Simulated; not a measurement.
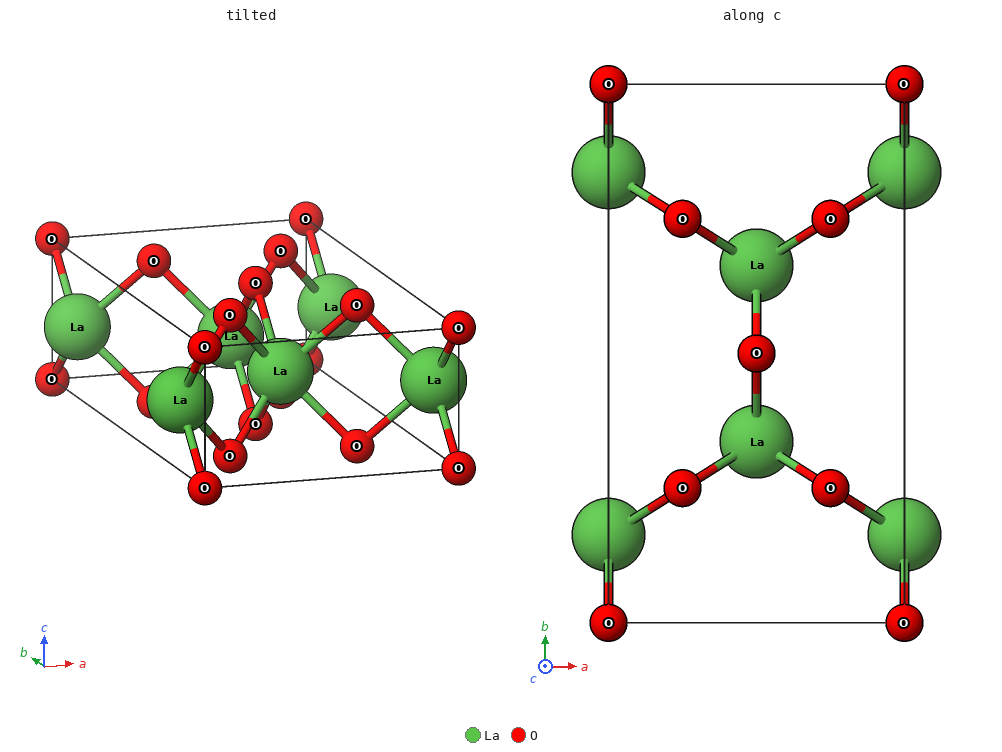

The image is a ball-and-stick drawing of a crystal, viewed slightly off an axis and along the c axis. The frame is the conventional unit cell; atoms at its boundary are shown with their periodic copies.

La₂O₃, space group Cmmm (No. 65), a = 6.047 Å, b = 11.006 Å, c = 3.279 Å, α = 90.00°, β = 90.00°, γ = 90.00°. Provenance: a structure as deposited in the Crystallography Open Database. The cell was then strained or its atoms displaced on purpose. It was run through an electronic-structure code as a DFT input.

This one geometry was computed with an electronic-structure code (DFT, plane waves, PAW) at three levels of theory: HSE06, r2SCAN and PBE. It was relaxed with r2SCAN and then strained.

Q: Which level gives the highest pressure at this volume, and what does that say about its equilibrium volume?

A: Highest: PBE (4.9 GPa), which points to the largest equilibrium volume. Lowest, with the smallest volume: HSE06 (3.2 GPa). Levels within 0.5 GPa of each other can't be told apart.

Q: How does the band gap change with the level of theory?

A: PBE: a gap of 1.39 eV, indirect; r2SCAN: a gap of 1.70 eV, indirect; HSE06: a gap of 2.61 eV, indirect.

Q: Collect the results in a table.

A:
| level | cutoff (eV) | k-mesh of the run's cell | gap (eV) | pressure (GPa) |
| --- | --- | --- | --- | --- |
| HSE06 | 420 | 6×6×4 | 2.61 | 3.2 |
| r2SCAN | 500 | 6×6×8 | 1.70 | 4.3 |
| PBE | 420 | 6×6×8 | 1.39 | 4.9 |

Gaps are taken on the k-mesh or band path of each run.

Wall time of the runs with 5 atoms in the input: PBE single point, 4.7 s; r2SCAN single point, 10 s; HSE06 single point, 3.4 min. They ran on 4 threads of Intel Xeon Platinum 8259CL (Skylake/Cascade Lake). Launch command: `dft run input.yaml --threads 4 --pin off --max-ram 4608MiB --backend cpu --events-out ev --progress --plain --runs-dir out`. The times give a sense of scale, and aren't a controlled comparison. The hosts were shared, and the program was a development build.
